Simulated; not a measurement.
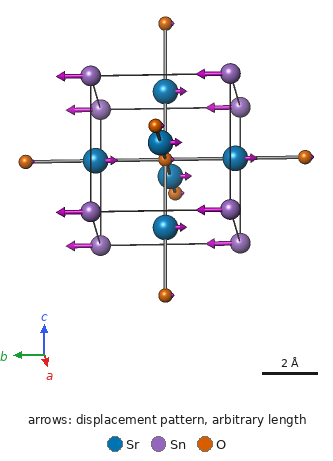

The lowest optical mode of crystalline Sr$_{3}$SnO, space group Pm-3m (No. 221), at the zone centre. The purple arrows give the relative displacements of the atoms. Style: ball-and-stick. Shown: the cell of the calculation, from a free direction.

Level of theory: DFT PBE, scalar-relativistic, plane waves, PAW.

Input
```yaml
crystal:
  lattice:
    - [5.1736975159, 0.0, 0.0]
    - [0.0, 5.1736975159, 0.0]
    - [0.0, 0.0, 5.1736975159]
  atoms:
    - { symbol: Sr, position: [0.0, 0.5, 0.5] }
    - { symbol: Sr, position: [0.5, 0.0, 0.5] }
    - { symbol: Sr, position: [0.5, 0.5, 0.0] }
    - { symbol: Sn, position: [0.0, 0.0, 0.0] }
    - { symbol: O, position: [0.5, 0.5, 0.5] }
basis:
  ecutwfc: 420
kpoints:
  mp_grid: { grid: [8, 8, 8] }
hamiltonian:
  xc: pbe
scf:
  occupations: { method: fermi_dirac, width: 0.15 }
output:
  eigenvalues: true
phonons:
  method: dfpt
  eigenvectors: true
```

Launched with:
```bash
dft run input.yaml --threads 1 --pin off --max-ram 2560MiB --backend cpu --events-out ev --progress --plain --runs-dir out
```

The frequencies depend somewhat on the k-mesh and the smearing.

Q: Is this crystal at a minimum with respect to the drawn distortion?

A: Yes: this softest mode has a real frequency, and so have all others here. That speaks for this wave vector alone: the rest of the zone isn't judged here. This is the T₁u mode (triply degenerate; one member of the set is drawn) at 84 cm⁻¹, the lowest optical level, infrared-active by symmetry. The Sn sublattice moves against the Sr and O sublattices, along b; it stretches short O–Sr bonds (2.59 Å); the kinetic energy is shared as Sn 70 %, Sr 30 %. In this calculation the crystal has no gap, so free carriers would screen its infrared response.

The PBE phonon run behind this took 2.3 min of wall time on one thread of Intel Xeon 6975P-C (Granite Rapids), with a peak memory of 1.7 GiB. The host was shared, and the program was a development build.
